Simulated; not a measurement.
**Run report: W20CO2, single-point calculation (part 1 of 2)**

The run: single-point calculation of W20CO2 (slab, 23 atoms in the cell). Method and program: DFT PBE, scalar-relativistic, plane waves, PAW, no spin polarisation.

The structure derives from an entry of the Crystallography Open Database. It belongs to a series of runs on one base structure; here: the whole at its places in the relaxed adsorbed structure. Figures and captions count atoms from 1; the log counts them from 0 in places.

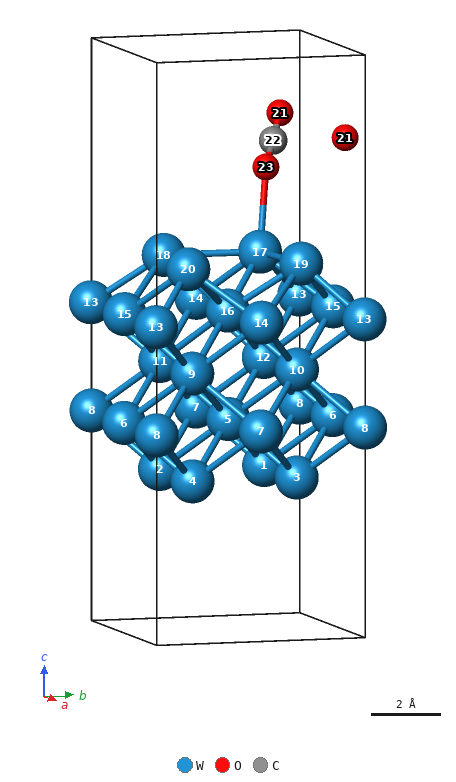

The structure as given in the input (ball-and-stick view of the cell of the calculation, with the vacuum cut short, seen slightly off an axis; atoms are numbered from 1 in the order of the input). An atom can appear more than once, as a periodic image.

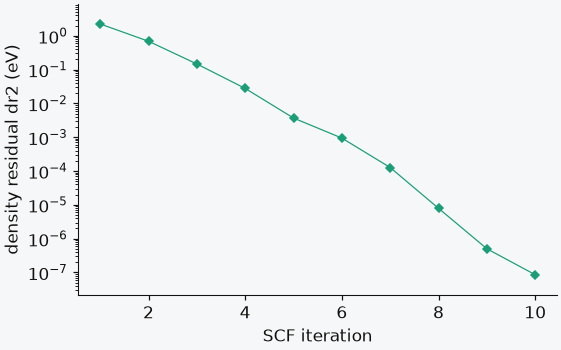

Convergence of the self-consistent field: density residual dr2 against the SCF iteration. The residual falls at every step.

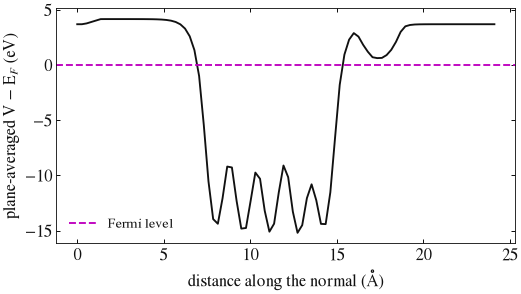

Plane average of the electrostatic potential energy of an electron across the cell, from the Fermi level. The vacuum level lies 3.69 eV above the Fermi level on the upper side and 4.16 eV on the lower.

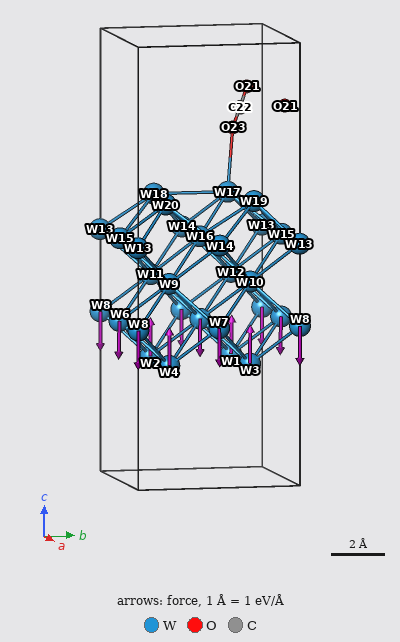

Forces on the atoms as pink arrows (ball-and-stick view of the cell of the calculation, with the vacuum cut short, seen slightly off an axis; atoms are numbered from 1 in the order of the input); the smallest are left out. The largest act on W8 (1.55 eV/Å); W1 (1.54 eV/Å); W2, W3, W7 (1.52 eV/Å); W6 (1.51 eV/Å), among others. The geometry is not a stationary point of this energy.

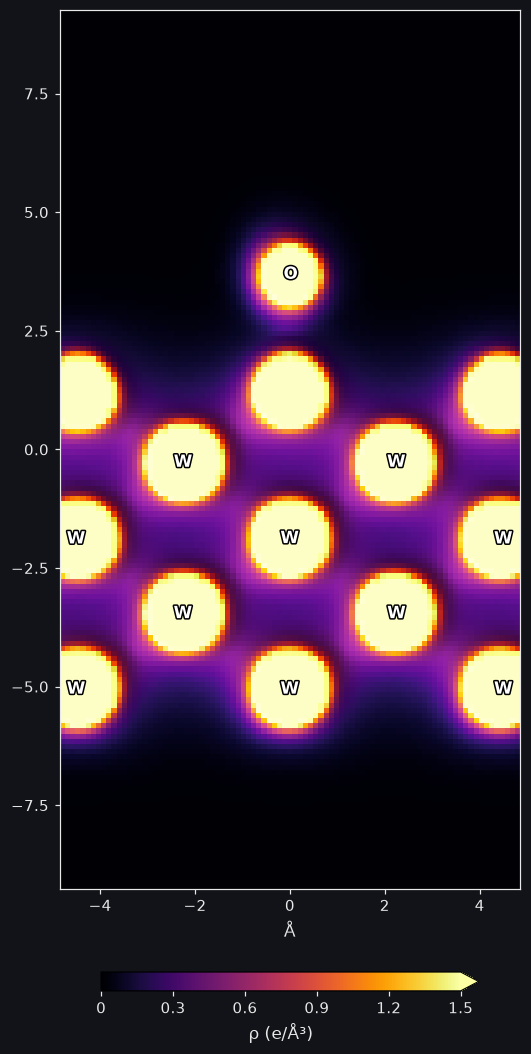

Valence pseudo-density on the (11̄0) plane of the calculation cell, a cut from vacuum to vacuum. Atoms in the plane: W and O. W–W (2.76 Å): ρ at the midpoint is about 0.43 e/Å³. W–W (2.77 Å): ρ at the midpoint is about 0.39 e/Å³. The density dies away to nearly zero in the vacuum. The fields are those of the smooth PAW valence density.

These pictures come from the run below.

The input:
```yaml
crystal:
  lattice:
    - [6.3671172895, 0.0, 0.0]
    - [0.0, 6.3671172895, 0.0]
    - [0.0, 0.0, 24.3671172895]
  atoms:
    - { symbol: W, position: [0.25, 0.75, 0.3283113019] }
    - { symbol: W, position: [0.25, 0.25, 0.3283113019] }
    - { symbol: W, position: [0.75, 0.75, 0.3283113019] }
    - { symbol: W, position: [0.75, 0.25, 0.3283113019] }
    - { symbol: W, position: [0.5, 0.5, 0.3936361946] }
    - { symbol: W, position: [0.5, 0.0, 0.3936361946] }
    - { symbol: W, position: [0.0, 0.5, 0.3936361946] }
    - { symbol: W, position: [0.0, 0.0, 0.3936361946] }
    - { symbol: W, position: [0.7513700063, 0.2485342429, 0.4582350388] }
    - { symbol: W, position: [0.7481595143, 0.7518410284, 0.4583567024] }
    - { symbol: W, position: [0.2481840987, 0.2518272571, 0.4583858189] }
    - { symbol: W, position: [0.2522738222, 0.7477192775, 0.4585741633] }
    - { symbol: W, position: [0.0043778805, -0.0044224929, 0.5242112913] }
    - { symbol: W, position: [-0.0041200085, 0.5048896376, 0.5245336533] }
    - { symbol: W, position: [0.495040498, 0.0041734645, 0.5245554338] }
    - { symbol: W, position: [0.503786513, 0.4961038542, 0.5245024007] }
    - { symbol: W, position: [0.2781039693, 0.7216156404, 0.5865602868] }
    - { symbol: W, position: [0.2190100871, 0.2779324525, 0.5850299074] }
    - { symbol: W, position: [0.7220114811, 0.7805423754, 0.5849162765] }
    - { symbol: W, position: [0.7804304555, 0.2202025891, 0.5851689083] }
    - { symbol: O, position: [-0.0177114956, -0.0903536217, 0.7433316912] }
    - { symbol: C, position: [0.1089957695, -0.1624993494, 0.7145260979] }
    - { symbol: O, position: [0.2417946761, -0.2387787234, 0.6871887971] }
basis:
  ecutwfc: 420
kpoints:
  mp_grid: { grid: [3, 3, 1] }
hamiltonian:
  xc: pbe
scf:
  occupations: { method: gaussian, width: 0.1 }
output:
  forces: true
  eigenvalues: true
  write_density: true
  volumetric_format: npy
efield:
  axis: 3
  dipole_correction: true
  ramp_width: 0.04
```

Launched with:
```bash
dft run input.yaml --threads 4 --pin off --max-ram 10240MiB --backend cpu --events-out ev --progress --plain --runs-dir out
```

Log:
```
Engine: dft, x86_64-unknown-linux-gnu
Pseudopotentials: kind: paw
Pseudopotential: W, paw, valence charge 14, recommended cutoff 420 eV (normal), W.paw
Pseudopotential: O, paw, valence charge 6, recommended cutoff 420 eV (normal), O.paw
Pseudopotential: C, paw, valence charge 4, recommended cutoff 420 eV (normal), C.paw
Functional definition: PBE
  parameter kappa = 0.804
  parameter beta = 0.06672455060314922
  exchange = pbe_x(kappa = kappa, mu = beta*pi^2/3)
  correlation = pbe_c(beta = beta)
Crystal: 23 atoms, lattice volume = 987.847 Å³
Basis set: ecut = 420 eV, 19261 PW (Γ), exchange–correlation on 90×90×360 points (8 copies of the dense FFT grid, shifted against one another)
Bands: 178, of which v1, the nominal top of the filled ones, is band 148 counted from 1 (147 counted from 0)
Symmetry: 1 space group operations
Space group: P1 (ITA 1), of the structure as read, at distance tolerance 1.0e-4 Å
k-points: 5 of 9 (time reversal used)
Non-local potential: W, projectors of the file, l = 0: 3, l = 1: 2, l = 2: 2, l = 3: 1
Non-local potential: O, projectors of the file, l = 0: 2, l = 1: 2, l = 2: 1
Non-local potential: C, projectors of the file, l = 0: 2, l = 1: 2, l = 2: 1
PAW form: soft (Blöchl's): semilocal exchange-correlation on the pseudo side does not see the compensation charge
PAW one-centre angular grid: W, 590 points (default); XC on 64 Gauss nodes
PAW one-centre angular grid: O, 110 points (default); XC on 64 Gauss nodes
PAW one-centre angular grid: C, 110 points (default); XC on 64 Gauss nodes
Initial density: superposition of atomic densities (neutral atoms: chi_scale 0, normalization atom), corrected by the library's trained network
Initial wavefunctions: pseudopotential atomic-orbital guess
Functional: x = pbe(κ = 0.804, μ = 0.2195149727645171), c = pbe(β = 0.06672455060314922)
SCF iter   1: F=—  HF=-209060.716458 eV  |F-HF|=—  |Δ(HF+E_count)|=         —  Δρ=6.52e-3  dr2=2.24e0  ethr=1.77e-3  p=0.022 e·Å  D=3.95e-3 V/Å  ΔV_dip=-0.10 eV  dr2_dipole=6.06e-2  V_vac-E_F(+/−)=4.27/4.37 eV  ⟨swp⟩=10.0  Hψ=4504  notcnv=0
efield: sawtooth ramp at fractional position 0.0158 (placed from the atoms, in the widest stretch of the axis that holds none; the zero of the levels goes with the place), width 0.0400; the density the first Hamiltonian is built on has a dipole p = 0.022 e·Å; the dipole correction subtracts the counter field D = 3.95e-3 V/Å, which shifts the + side's vacuum level by -0.10 eV against the − side's; the planar-averaged density in the ramp window peaks in size at 7.5e-5 e/Å³
preconditioner: auto → LDOS  [metal: Δε(μ)=0.040 eV  Ē_g=4.779 eV  σ=0.100 eV  W_gap=0.22  n_scr=188 (ndim 8)  ℏωp=13.6 eV  f_vac=0.551  D(μ)=22.55/eV (n_scr^D=122)  β→1.0]
SCF iter   2: F=—  HF=-209060.630213 eV  |F-HF|=—  |Δ(HF+E_count)|=   8.62e-2  Δρ=6.00e-3  dr2=6.90e-1  ethr=7.58e-4  p=0.031 e·Å  D=5.74e-3 V/Å  ΔV_dip=-0.14 eV  dr2_dipole=3.29e-2  V_vac-E_F(+/−)=3.96/4.10 eV  ⟨swp⟩=2.6  Hψ=1428  notcnv=0  defer=94
SCF iter   3: F=—  HF=-209060.547528 eV  |F-HF|=—  |Δ(HF+E_count)|=   8.27e-2  Δρ=2.99e-3  dr2=1.47e-1  ethr=2.33e-4  p=0.078 e·Å  D=1.43e-2 V/Å  ΔV_dip=-0.35 eV  dr2_dipole=7.37e-3  V_vac-E_F(+/−)=3.83/4.18 eV  ⟨swp⟩=3.0  Hψ=1267  notcnv=0  defer=94
SCF iter   4: F=—  HF=-209060.528297 eV  |F-HF|=—  |Δ(HF+E_count)|=   1.92e-2  Δρ=9.03e-4  dr2=2.78e-2  ethr=4.96e-5  p=0.085 e·Å  D=1.55e-2 V/Å  ΔV_dip=-0.38 eV  dr2_dipole=2.15e-3  V_vac-E_F(+/−)=3.79/4.17 eV  ⟨swp⟩=3.0  Hψ=1286  notcnv=0  defer=71
SCF iter   5: F=—  HF=-209060.526220 eV  |F-HF|=—  |Δ(HF+E_count)|=   2.08e-3  Δρ=3.02e-4  dr2=3.69e-3  ethr=9.40e-6  p=0.095 e·Å  D=1.74e-2 V/Å  ΔV_dip=-0.42 eV  dr2_dipole=5.92e-4  V_vac-E_F(+/−)=3.73/4.15 eV  ⟨swp⟩=2.4  Hψ=1147  notcnv=0  defer=71
SCF iter   6: F=—  HF=-209060.526402 eV  |F-HF|=—  |Δ(HF+E_count)|=   1.82e-4  Δρ=1.85e-4  dr2=9.43e-4  ethr=1.25e-6  p=0.101 e·Å  D=1.84e-2 V/Å  ΔV_dip=-0.45 eV  dr2_dipole=1.19e-4  V_vac-E_F(+/−)=3.70/4.15 eV  ⟨swp⟩=2.8  Hψ=1162  notcnv=0  defer=71
SCF iter   7: F=—  HF=-209060.526411 eV  |F-HF|=—  |Δ(HF+E_count)|=   8.58e-6  Δρ=6.25e-5  dr2=1.27e-4  ethr=3.19e-7  p=0.104 e·Å  D=1.90e-2 V/Å  ΔV_dip=-0.46 eV  dr2_dipole=4.10e-5  V_vac-E_F(+/−)=3.69/4.16 eV  ⟨swp⟩=2.8  Hψ=1167  notcnv=0  defer=71
SCF iter   8: F=—  HF=-209060.526419 eV  |F-HF|=—  |Δ(HF+E_count)|=   8.13e-6  Δρ=2.36e-5  dr2=7.89e-6  ethr=4.30e-8  p=0.104 e·Å  D=1.91e-2 V/Å  ΔV_dip=-0.47 eV  dr2_dipole=1.66e-6  V_vac-E_F(+/−)=3.69/4.16 eV  ⟨swp⟩=2.6  Hψ=1209  notcnv=0  defer=71
SCF iter   9: F=—  HF=-209060.526718 eV  |F-HF|=—  |Δ(HF+E_count)|=   2.99e-4  Δρ=6.95e-6  dr2=5.02e-7  ethr=2.67e-9  p=0.104 e·Å  D=1.91e-2 V/Å  ΔV_dip=-0.47 eV  dr2_dipole=7.88e-9  V_vac-E_F(+/−)=3.69/4.16 eV  ⟨swp⟩=3.0  Hψ=1243  notcnv=0  defer=77
SCF iter  10: F=-209060.526719 eV  HF=-209060.526719 eV  |F-HF|=1.98e-7  |Δ(HF+E_count)|=   7.68e-7  Δρ=2.56e-6  dr2=8.57e-8  ethr=3.38e-11  p=0.104 e·Å  D=1.91e-2 V/Å  ΔV_dip=-0.47 eV  dr2_dipole=1.65e-9  V_vac-E_F(+/−)=3.69/4.16 eV  ⟨swp⟩=21.8  Hψ=4974  notcnv=0
SCF 1 converged in 10 iterations: F = -209060.526719 eV  dr2 = 8.57e-8
  greatest PAW one-centre occupation: 1.000 electrons in one spin orbital (limit 2), on the W atom at site 0 (counted from 0), in its partial waves of l = 0
SCF converged after 10 iterations
Free energy (F): -209060.526719 eV
Harris-Foulkes:  -209060.526719 eV  (|F-HF|=1.98e-7)
Internal energy: -209060.411970 eV  (E = F + TS)
E sigma→0 (E₀):  -209060.469345 eV
Entropy (-TS):   -0.114748 eV (-4.989 meV/atom)
Fermi energy:    4.992542 eV
Dipole field:    D = 0.019144 V/Å  (p = 0.104508 e·Å, saw-weighted, corrected)
Work function:   Φ+ = 3.6903 eV   Φ− = 4.1567 eV
Levels:          The Fermi level and band energies are counted from a zero that moves with the ramp; work functions are not
--- Per-component energies (eV) ---
  E_band       = -6616.084416
  E_kinetic    = 9380.971194
  E_local      = -337052.152058  (includes V_loc(G=0)·N_el)
  E_nonlocal   = 154.234494
  E_hartree    = 164222.528482
  E_xc         = -5497.759835
  E_vxc        = -4974.867615  (∫ρ·V_xc dr)
  E_paw        = -171666.335626  (= ΣΔE_a)
  E_vpaw       = -2578.201197  (= ΣTr[D̂ρ^β])
  E_aug_tail   = 0.003653  (compensation charges beyond the density's cutoff)
  E_efield     = 0.001000  (sawtooth field / dipole correction)
  E_vefield    = 8.823219  (∫n·V_field dr)
  E_ewald      = 131398.096726
  E_smearing   = -0.114748  (= −TS)
  E_closure    = -0.000000  (closes the sum)
  Σ components = -209060.526719   (vs F -209060.526719, Δ=0.00e0)
```

Timing: the PBE single point behind this (23 atoms in its input) needed 20 s on 4 threads of Intel Xeon 6975P-C (Granite Rapids), with a peak memory of 3.1 GiB. The host was shared with other jobs. The program was a development build.
